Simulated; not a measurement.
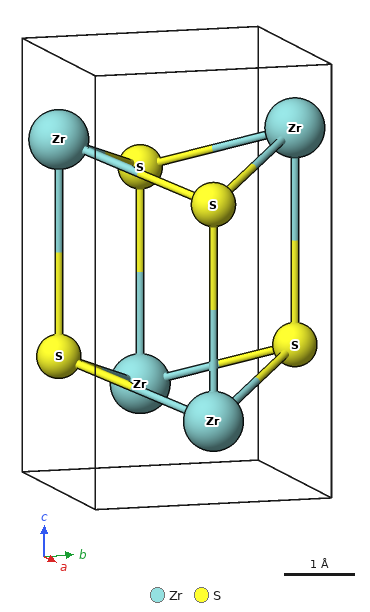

This is a symmetric starting cell of ZrS. Style: ball-and-stick. Shown: the cell of the calculation, slightly off an axis.

Computed with an electronic-structure code, DFT PBE, scalar-relativistic, plane waves, PAW. (plane-wave cutoff 420 eV; k-point mesh 12 × 12 × 8; occupations gaussian; smearing width 0.1 eV; no spin polarisation)

Now this is done to it. The cell is strained by −0.7 % along c and +5.3 % across it (volume +10.0 %) and atoms are displaced by up to 0.21 Å (root mean square over those that move 0.15 Å) relative to the cell: S3 0.21 Å along +c, Zr1 0.03 Å along −c. No relaxation follows. The starting cell wasn't computed here and needn't be at equilibrium, so the pressure needn't be due to the change alone.

Input file:
```yaml
crystal:
  lattice:
    - [3.737227, 0.0, 0.0]
    - [0.0, 3.737227, 0.0]
    - [0.0, 0.0, 6.2641894]
  atoms:
    - { symbol: Zr, position: [0.0, 0.5, 0.184651435] }
    - { symbol: Zr, position: [0.5, 0.0, 0.815348565] }
    - { symbol: S, position: [0.0, 0.5, 0.7231901933] }
    - { symbol: S, position: [0.5, 0.0, 0.2768098067] }
basis:
  ecutwfc: 420
kpoints:
  mp_grid: { grid: [12, 12, 8] }
hamiltonian:
  xc: pbe
scf:
  occupations: { method: gaussian, width: 0.1 }
output:
  forces: true
  stress: true
  eigenvalues: true
```

Command:
```bash
dft run input.yaml --threads 1 --pin off --max-ram 1331MiB --backend cpu --events-out ev --progress --plain --runs-dir out
```

What does the calculation give for the changed structure?

The pressure is −13.4 GPa (not all of it need come from the change, since the unchanged cell can be under pressure at this level too). The largest forces, 0.93 eV/Å, act on Zr1 and Zr2; on Zr1 it points along −c. The forces point along the displacements, not back (cosine 0.49). Near-neighbour distances before and after: S–Zr 3.155 → 2.891 to 3.374 Å, S–Zr 2.622 → 2.705 Å. The space group stays P4/nmm (No. 129).

The changed structure in the same view:

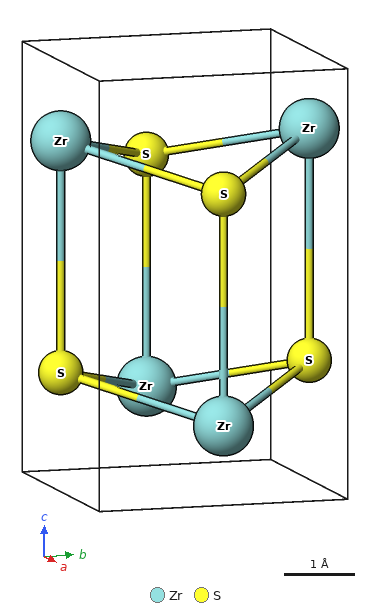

Cost: the PBE single point behind this (4 atoms in its input) needed 37 s on one thread (processor not recorded). The program was a development build.
